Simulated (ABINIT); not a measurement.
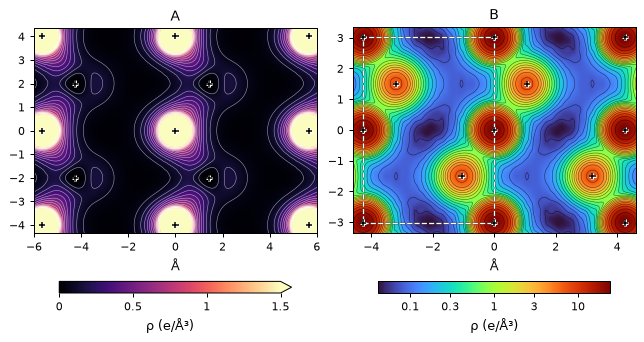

The valence pseudo-density of 2 systems, each on a plane through atoms (crosses mark nuclei in the plane).

Computed with ABINIT 10.8.3, Kohn-Sham DFT of a periodic cell, PBE, JTH PAW PBE v2.0.

System 1: AlAs, the (110) plane of the conventional cell. Space group F-43m; computed pressure about 4 GPa in this cell.

```
As Al
1.0
     5.66080    0.00000    0.00000
     0.00000    0.00000   -5.66080
     0.00000    5.66080    0.00000
As Al
4 4
Direct
  0.75000 0.75000 0.25000
  0.25000 0.75000 0.75000
  0.25000 0.25000 0.25000
  0.75000 0.25000 0.75000
  0.50000 0.50000 0.00000
  0.00000 0.50000 0.50000
  0.00000 0.00000 0.00000
  0.50000 0.00000 0.50000
```

System 2: Cu₂O, the (11̄0) plane of the conventional cell. Space group Pn-3m; computed pressure about 3 GPa in this cell.

```yaml
crystal:
  lattice:
    - [4.26000, 0.00000, 0.00000]
    - [0.00000, 4.26000, 0.00000]
    - [0.00000, 0.00000, 4.26000]
  atoms:
    - { symbol: Cu, position: [0.75000, 0.25000, 0.75000] }
    - { symbol: Cu, position: [0.75000, 0.75000, 0.25000] }
    - { symbol: Cu, position: [0.25000, 0.75000, 0.75000] }
    - { symbol: Cu, position: [0.25000, 0.25000, 0.25000] }
    - { symbol: O, position: [0.50000, 0.50000, 0.50000] }
    - { symbol: O, position: [0.00000, 0.00000, 0.00000] }
```

Which map belongs to which system?

Answer. Panel A is system 1, AlAs: the plane holds As and Al. Al–As (2.45 Å): ρ is about 0.49 e/Å³ halfway. Panel B is system 2, Cu₂O: the plane holds Cu and O. Cu–O (1.84 Å): ρ at the midpoint is about 0.85 e/Å³.

Cost: of two timed runs behind this (PBE single point; inputs of 2 to 6 atoms), the shorter needed 6.8 s of wall time and the longer 52 s, on one thread of AMD EPYC 9R14 (Zen 4) or Intel Xeon Platinum 8259CL (Skylake/Cascade Lake). Launch command: `abinit run.abi > log 2>&1`. The hosts were shared with other jobs, which can slow a run.
